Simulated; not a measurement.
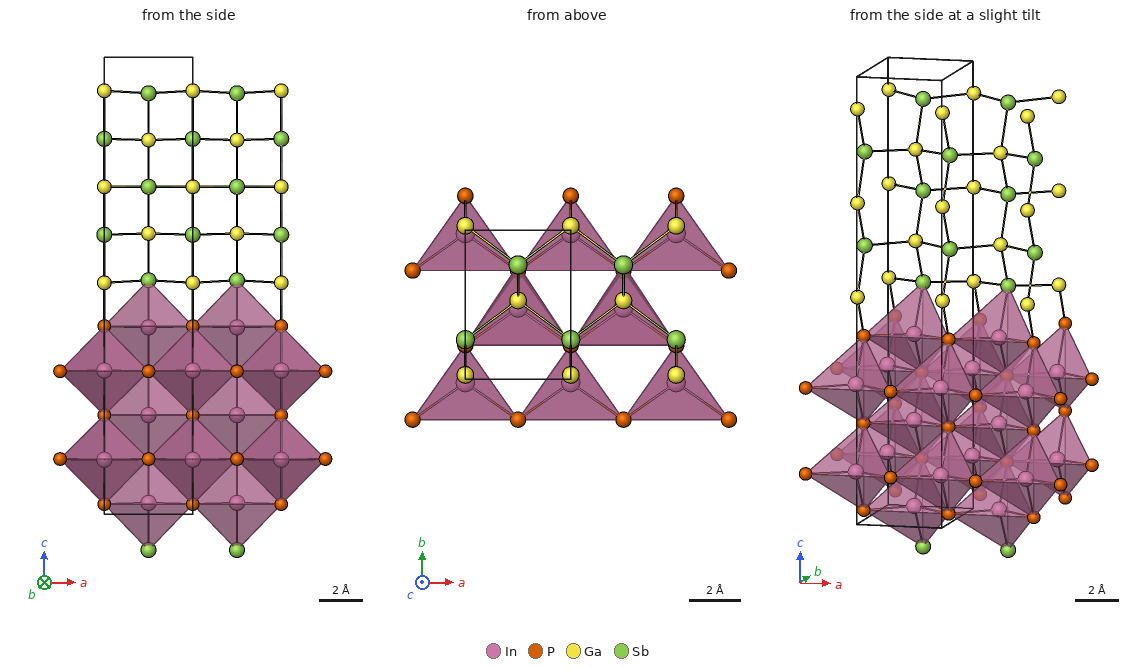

A polyhedral picture of a periodic stack of two materials, seen from the side, from above and from the side at a slight tilt; the box is the simulation cell in a reduced setting, and 2×1 cells are drawn in the plane (a layer on the cell's face shows at both ends).

**Which crystals and which planes make up the interface?**

InP (1 1 0) (F-43m, 10 atoms) and GaSb (1 1 0) (F-43m, 10 atoms).

**Give the in-plane cell and the period of the stack.**

The in-plane vectors are 4.16 and 5.88 Å long, those of InP, to which GaSb is strained; the stack repeats after 21.5 Å.

The atoms and the stacking vector were relaxed with the program, DFT PBEsol, scalar-relativistic, plane waves, PAW, the in-plane cell held. The two parents, named as they started, are listed structures, not always the stable forms, and thin layers can change their stacking on relaxation.

The PBEsol cell relaxation behind this (20 atoms in its input) took 33 min (wall time) on 2 threads of Arm Neoverse V2, with a peak memory of 3 GiB. The host was shared with other jobs. The program was a development build.
